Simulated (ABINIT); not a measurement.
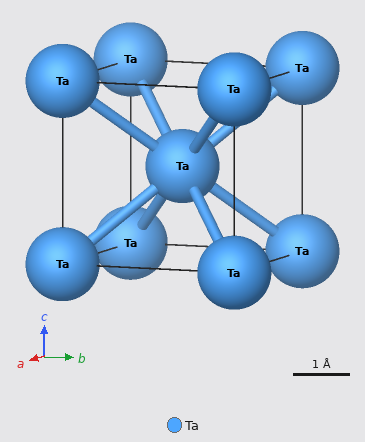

**Figure 1.** The input geometry (ball-and-stick view of the cell 2 times as large as that of the calculation, set on its symmetry axes, seen slightly off an axis). Near neighbours in the crystal (not all of them lie inside the picture): Ta has 8 Ta at 2.86 Å.

Electronic-structure run of Ta (part 1 of 3)

System: Ta (Im-3m, 1 atom in the cell).
Method: Kohn-Sham DFT of a periodic cell, LDA, JTH PAW LDA v2.0, no spin polarisation (ABINIT 10.8.3).

The structure derives from an entry of the Crystallography Open Database.

## Log
```
.Version 10.8.3 of ABINIT
 DATASET    1 : space group Im -3 m (#229); Bravais cI (body-center cubic)
================================================================================
 Values of the parameters that define the memory need for DATASET  1.
     intxc =       0    ionmov =       0      iscf =      17    lmnmax =      18
     lnmax =       6     mgfft =      20  mpssoang =       3    mqgrid =    3001
     natom =       1  nloc_mem =       2    nspden =       1   nspinor =       1
    nsppol =       1      nsym =      48    n1xccc =       1    ntypat =       1
    occopt =       3   xclevel =       1
       mpw =         358          nfft =        8000          nkpt =          56
 PAW method is used; the additional fine FFT grid is defined by:
   mgfftf=        30    nfftf =     27000
================================================================================
================================================================================

 DATASET    2 : space group Im -3 m (#229); Bravais cI (body-center cubic)
================================================================================
 Values of the parameters that define the memory need for DATASET  2.
     intxc =       0    ionmov =       0      iscf =      -2    lmnmax =      18
     lnmax =       6     mgfft =      20  mpssoang =       3    mqgrid =    3001
     natom =       1  nloc_mem =       2    nspden =       1   nspinor =       1
    nsppol =       1      nsym =      48    n1xccc =       1    ntypat =       1
    occopt =       3   xclevel =       1
       mpw =         370          nfft =        8000          nkpt =          30
 PAW method is used; the additional fine FFT grid is defined by:
   mgfftf=        30    nfftf =     27000
================================================================================
================================================================================

--------------------------------------------------------------------------------
------------- Echo of variables that govern the present computation ------------
--------------------------------------------------------------------------------
 -outvars: echo values of preprocessed input variables --------
            acell      5.4048073095E+00  5.4048073095E+00  5.4048073095E+00 Bohr
              amu      1.80947900E+02
             ecut      1.50000000E+01 Hartree
           enunit           1
           getden1          0
           getden2          1
             iscf1         17
             iscf2         -2
                       outvar_i_n : Printing only first  50 k-points.
              ixc           7
           jdtset        1    2
                       outvar_i_n : Printing only first  50 k-points.
           kptopt1          1
           kptopt2         -5
         kptrlatt       11    0    0      0   11    0      0    0   11
          kptrlen1     5.94528804E+01
          kptrlen2     3.00000000E+01
            natom           1
            nband1         11
            nband2         15
           nbdbuf1          0
           nbdbuf2          2
           ndtset           2
           ndivsm1          0
           ndivsm2          5
            ngfft          20      20      20
          ngfftdg          30      30      30
             nkpt1         56
             nkpt2         30
            nstep         100
             nsym          48
           ntypat           1
                       prtocc : prtvol=0, do not print more k-points.
           occopt           3
        pawecutdg      3.00000000E+01 Hartree
        prtebands           0
           prteig1          0
           prteig2          1
           prtpot1          1
           prtpot2          0
         prtvclmb1          1
         prtvclmb2          0
           prtvha1          1
           prtvha2          0
            prtwf           0
            rprim     -5.7735026920E-01  5.7735026920E-01  5.7735026920E-01
                       5.7735026920E-01 -5.7735026920E-01  5.7735026920E-01
                       5.7735026920E-01  5.7735026920E-01 -5.7735026920E-01
           shiftk1     0.00000000E+00  0.00000000E+00  0.00000000E+00
           shiftk2     5.00000000E-01  5.00000000E-01  5.00000000E-01
          spgroup         229
           tolvrs1     1.00000000E-09
           tolvrs2     0.00000000E+00
           tolwfr1     0.00000000E+00
           tolwfr2     1.00000000E-12
           tsmear      1.83747000E-03 Hartree
            typat      1
           useylm           1
                       outvars : Printing only first  50 k-points.
            znucl       73.00000

================================================================================

 chkinp: Checking input parameters for consistency, jdtset=   1.

 chkinp: Checking input parameters for consistency, jdtset=   2.

================================================================================
== DATASET  1 ==================================================================

--- !DatasetInfo
iteration_state: {dtset: 1, }
dimensions: {natom: 1, nkpt: 56, mband: 11, nsppol: 1, nspinor: 1, nspden: 1, mpw: 358, }
cutoff_energies: {ecut:  15.0, pawecutdg:  30.0, }
electrons: {nelect:   1.30000000E+01, charge:   0.00000000E+00, occopt:   3.00000000E+00, tsmear:   1.83747000E-03, }
meta: {optdriver: 0, ionmov: 0, optcell: 0, iscf: 17, paral_kgb: 0, }
...

 Exchange-correlation functional for the present dataset will be:
  LDA: Perdew-Wang 92 LSD fit to Ceperley-Alder data - ixc=7
  J.P.Perdew and Y.Wang, PRB 45, 13244 (1992)

 Real(R)+Recip(G) space primitive vectors, cartesian coordinates (Bohr,Bohr^-1):
 R(1)= -3.1204670  3.1204670  3.1204670  G(1)=  0.0000000  0.1602324  0.1602324
 R(2)=  3.1204670 -3.1204670  3.1204670  G(2)=  0.1602324  0.0000000  0.1602324
 R(3)=  3.1204670  3.1204670 -3.1204670  G(3)=  0.1602324  0.1602324  0.0000000
 Unit cell volume ucvol=  1.2153987E+02 bohr^3
 Angles (23,13,12)=  1.09471221E+02  1.09471221E+02  1.09471221E+02 degrees

 Coarse grid specifications (used for wave-functions):

 getcut: wavevector=  0.0000  0.0000  0.0000  ngfft=  20  20  20
         ecut(hartree)=     15.000   => boxcut(ratio)=   2.12776

 Fine grid specifications (used for densities):

 getcut: wavevector=  0.0000  0.0000  0.0000  ngfft=  30  30  30
         ecut(hartree)=     30.000   => boxcut(ratio)=   2.25121

 getcut : COMMENT -
  Note that boxcut > 2.2 ; recall that boxcut=Gcut(box)/Gcut(sphere) = 2
  is sufficient for exact treatment of convolution.
  Such a large boxcut is a waste : you could raise ecut
  e.g. ecut=   38.009472 Hartrees makes boxcut=2

--- Pseudopotential description ------------------------------------------------
- pspini: atom type   1  psp file is ./Ta.LDA_PW-JTH.xml
 Pseudopotential format is: paw10
 basis_size (lnmax)=  6 (lmn_size= 18), orbitals=   0   0   1   1   2   2
 Spheres core radius: rc_sph= 2.41973345
 Shapefunction is SIN type: shapef(r)=[sin(pi*r/rshp)/(pi*r/rshp)]**2
 Radius for shape functions =  2.11065461
 Compensation charge density is not taken into account in XC energy/potential

   9.83661184E+02                                ecore*ucvol(ha*bohr**3)
--------------------------------------------------------------------------------

================================================================================

--- !BeginCycle
iteration_state: {dtset: 1, }
solver: {iscf: 17, nstep: 100, nline: 4, wfoptalg: 10, }
tolerances: {tolvrs: 1.00E-09, }
...

     iter   Etot(hartree)      deltaE(h)  residm     nres2
 ETOT  1  -58.251379750454    -5.825E+01 9.247E+00 1.912E+00
 ETOT  2  -59.252344164834    -1.001E+00 9.700E-02 1.011E+00
 ETOT  3  -59.247026690687     5.317E-03 2.600E-02 2.103E-01
 ETOT  4  -59.245890678629     1.136E-03 1.200E-02 2.459E-03
 ETOT  5  -59.245998686739    -1.080E-04 2.078E-03 3.123E-03
 ETOT  6  -59.245978469276     2.022E-05 5.739E-04 6.702E-06
 ETOT  7  -59.245979579770    -1.110E-06 2.792E-04 2.815E-06
 ETOT  8  -59.245979569437     1.033E-08 4.407E-04 4.120E-07
 ETOT  9  -59.245979569061     3.764E-10 1.097E-03 2.533E-09
 ETOT 10  -59.245979569138    -7.699E-11 2.013E-04 1.994E-09
 ETOT 11  -59.245979569124     1.313E-11 7.080E-04 5.496E-10

 At SCF step   11       nres2   =  5.50E-10 < tolvrs=  1.00E-09 =>converged.

 Cartesian components of stress tensor (hartree/bohr^3)
  sigma(1 1)=  3.78930674E-04  sigma(3 2)=  0.00000000E+00
  sigma(2 2)=  3.78930674E-04  sigma(3 1)=  0.00000000E+00
  sigma(3 3)=  3.78930674E-04  sigma(2 1)=  0.00000000E+00

--- !ResultsGS
iteration_state: {dtset: 1, }
comment   : Summary of ground state results
lattice_vectors:
- [ -3.1204670,   3.1204670,   3.1204670, ]
- [  3.1204670,  -3.1204670,   3.1204670, ]
- [  3.1204670,   3.1204670,  -3.1204670, ]
lattice_lengths: [   5.40481,    5.40481,    5.40481, ]
lattice_angles: [109.471, 109.471, 109.471, ] # degrees, (23, 13, 12)
lattice_volume:   1.2153987E+02
convergence: {deltae:  1.313E-11, res2:  5.496E-10, residm:  7.080E-04, diffor: null, }
etotal    :  -5.92459796E+01
entropy   :   0.00000000E+00
fermie    :   3.76392442E-02
cartesian_stress_tensor: # hartree/bohr^3
- [  3.78930674E-04,   0.00000000E+00,   0.00000000E+00, ]
- [  0.00000000E+00,   3.78930674E-04,   0.00000000E+00, ]
- [  0.00000000E+00,   0.00000000E+00,   3.78930674E-04, ]
pressure_GPa:  -1.1149E+01
xred      :
- [  0.0000E+00,   0.0000E+00,   0.0000E+00, Ta]
cartesian_forces: # hartree/bohr
- [ -0.00000000E+00,  -0.00000000E+00,  -0.00000000E+00, ]
force_length_stats: {min:   0.00000000E+00, max:   0.00000000E+00, mean:   0.00000000E+00, }
...

 Integrated electronic density in atomic spheres:
 ------------------------------------------------
 Atom  Sphere_radius  Integrated_density
    1        2.41973         10.68946347

================================================================================

 ----iterations are completed or convergence reached----

 Mean square residual over all n,k,spin=   14.437E-07; max=  70.802E-05
 reduced coordinates (array xred) for    1 atoms
       0.000000000000      0.000000000000      0.000000000000
 rms dE/dt=  0.0000E+00; max dE/dt=  0.0000E+00; dE/dt below (all hartree)
    1       0.000000000000      0.000000000000      0.000000000000

 cartesian coordinates (angstrom) at end:
    1      0.00000000000000     0.00000000000000     0.00000000000000

 cartesian forces (hartree/bohr) at end:
    1     -0.00000000000000    -0.00000000000000    -0.00000000000000
 frms,max,avg= 0.0000000E+00 0.0000000E+00   0.000E+00  0.000E+00  0.000E+00 h/b

 cartesian forces (eV/Angstrom) at end:
    1     -0.00000000000000    -0.00000000000000    -0.00000000000000
 frms,max,avg= 0.0000000E+00 0.0000000E+00   0.000E+00  0.000E+00  0.000E+00 e/A
 length scales=  5.404807309500  5.404807309500  5.404807309500 bohr
              =  2.860100855569  2.860100855569  2.860100855569 angstroms
 Fermi (or HOMO) energy (eV) =   1.02422   Average Vxc (eV)= -12.73212
 Eigenvalues (   eV  ) for nkpt=  56  k points:
 kpt#   1, nband= 11, wtk=  0.00075, kpt=  0.0000  0.0000  0.0000 (reduced coord)
 -66.10910  -32.00986  -32.00986  -32.00986   -6.86023    1.70942    1.70942    1.70942
   4.96883    4.96883   16.08613
 prteigrs : prtvol=0 or 1, do not print more k-points.

--- !EnergyTerms
iteration_state     : {dtset: 1, }
comment             : Components of total free energy in Hartree
kinetic             :  6.04667849891431E+00
hartree             :  7.82026022121865E+00
xc                  : -8.11158591808784E+00
Ewald energy        : -4.92739117104948E+01
psp_core            :  8.09332124901803E+00
local_psp           : -7.64351019130094E+00
PAW spherical_terms : -1.61769409196984E+01
internal            : -5.92456887704309E+01
'-kT*entropy'       : -2.73792871121062E-04
total_energy        : -5.92459625633021E+01
total_energy_eV     : -1.61216477082494E+03
...

--- !EnergyTermsDC
iteration_state     : {dtset: 1, }
comment             : '"Double-counting" decomposition of free energy'
band_energy         : -1.22201962476070E+01
Ewald energy        : -4.92739117104948E+01
psp_core            :  8.09332124901803E+00
xc_dc               : -1.18584133909212E+01
PAW spherical_terms :  6.01349432375155E+00
internal            : -5.92457057762534E+01
'-kT*entropy'       : -2.73792871121062E-04
total_energy_dc     : -5.92459795691245E+01
total_energy_dc_eV  : -1.61216523357695E+03
...

--- !EnergyTermsWithPAWCore
iteration_state     : {dtset: 1, }
comment             : 'Components of total free energy, including PAW core contributions'
Total energy        : -1.55957386845479E+04
Total energy DC     : -1.55957387015538E+04
Total energy (eV)   : -4.24381669136621E+05
Total energy DC (eV): -4.24381669599373E+05
...

 Cartesian components of stress tensor (hartree/bohr^3)
  sigma(1 1)=  3.78930674E-04  sigma(3 2)=  0.00000000E+00
  sigma(2 2)=  3.78930674E-04  sigma(3 1)=  0.00000000E+00
  sigma(3 3)=  3.78930674E-04  sigma(2 1)=  0.00000000E+00

-Cartesian components of stress tensor (GPa)         [Pressure= -1.1149E+01 GPa]
- sigma(1 1)=  1.11485253E+01  sigma(3 2)=  0.00000000E+00
- sigma(2 2)=  1.11485253E+01  sigma(3 1)=  0.00000000E+00
- sigma(3 3)=  1.11485253E+01  sigma(2 1)=  0.00000000E+00

================================================================================
== DATASET  2 ==================================================================

--- !DatasetInfo
iteration_state: {dtset: 2, }
dimensions: {natom: 1, nkpt: 30, mband: 15, nsppol: 1, nspinor: 1, nspden: 1, mpw: 370, }
cutoff_energies: {ecut:  15.0, pawecutdg:  30.0, }
electrons: {nelect:   1.30000000E+01, charge:   0.00000000E+00, occopt:   3.00000000E+00, tsmear:   1.83747000E-03, }
meta: {optdriver: 0, ionmov: 0, optcell: 0, iscf: -2, paral_kgb: 0, }
...

 mkfilename : getden/=0, take file _DEN from output of DATASET   1.

 Exchange-correlation functional for the present dataset will be:
  LDA: Perdew-Wang 92 LSD fit to Ceperley-Alder data - ixc=7
  J.P.Perdew and Y.Wang, PRB 45, 13244 (1992)

 Real(R)+Recip(G) space primitive vectors, cartesian coordinates (Bohr,Bohr^-1):
 R(1)= -3.1204670  3.1204670  3.1204670  G(1)=  0.0000000  0.1602324  0.1602324
 R(2)=  3.1204670 -3.1204670  3.1204670  G(2)=  0.1602324  0.0000000  0.1602324
 R(3)=  3.1204670  3.1204670 -3.1204670  G(3)=  0.1602324  0.1602324  0.0000000
 Unit cell volume ucvol=  1.2153987E+02 bohr^3
 Angles (23,13,12)=  1.09471221E+02  1.09471221E+02  1.09471221E+02 degrees

 Coarse grid specifications (used for wave-functions):

 getcut: wavevector=  0.0000  0.0000  0.0000  ngfft=  20  20  20
         ecut(hartree)=     15.000   => boxcut(ratio)=   2.12776

 Fine grid specifications (used for densities):

 getcut: wavevector=  0.0000  0.0000  0.0000  ngfft=  30  30  30
         ecut(hartree)=     30.000   => boxcut(ratio)=   2.25121

 getcut : COMMENT -
  Note that boxcut > 2.2 ; recall that boxcut=Gcut(box)/Gcut(sphere) = 2
  is sufficient for exact treatment of convolution.
  Such a large boxcut is a waste : you could raise ecut
  e.g. ecut=   38.009472 Hartrees makes boxcut=2

--------------------------------------------------------------------------------
```

Command: `abinit run.abi > log 2>&1`.
